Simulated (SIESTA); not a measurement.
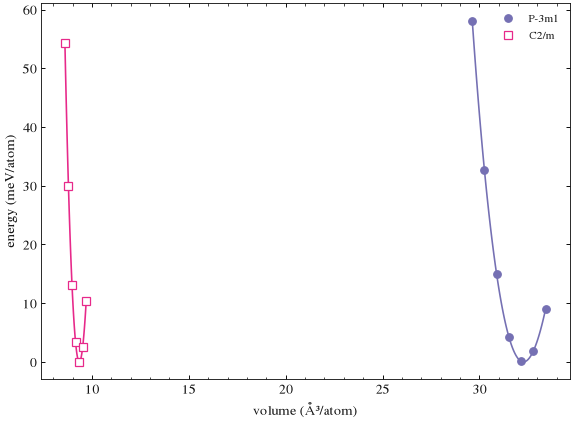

Caption: Energy against volume, with one curve for each structure, for C. Each energy curve has its own zero, so the curves don't rank the structures.

Settings that differ: P-3m1: k mesh 12×12×2; C2/m: k mesh 13×13×8.

The fitted equilibrium volumes, smallest first, are C2/m 9.347, P-3m1 32.275 Å³/atom. The fitted bulk moduli, smallest first, are P-3m1 75.3, C2/m 259.5 GPa.

Calculation (SIESTA 5.4.2): DFT in numerical atomic orbitals with pseudopotentials, no spin polarisation; energies at scaled volumes of the given cell, shape and fractions fixed, counted from the fit's minimum, third-order Birch-Murnaghan fit. Level: LDA.

occupations Fermi–Dirac; smearing width 0.05 eV; potentials PseudoDojo 0.4 standard, converted to PSML, two zetas on semicore shells.

Note: mulliken charges mean little with such far-reaching orbitals; the atomic fractions, and in a volume scan the shape, are frozen while scaling, which makes layered, chain and framework solids too stiff.

Timing: of two timed runs behind this (LDA equation of state; inputs of 2 to 4 atoms), the shorter took 2.9 min of wall time and the longer 3.2 min, on one thread of Arm Neoverse V1. The hosts were shared, so the times are rough.
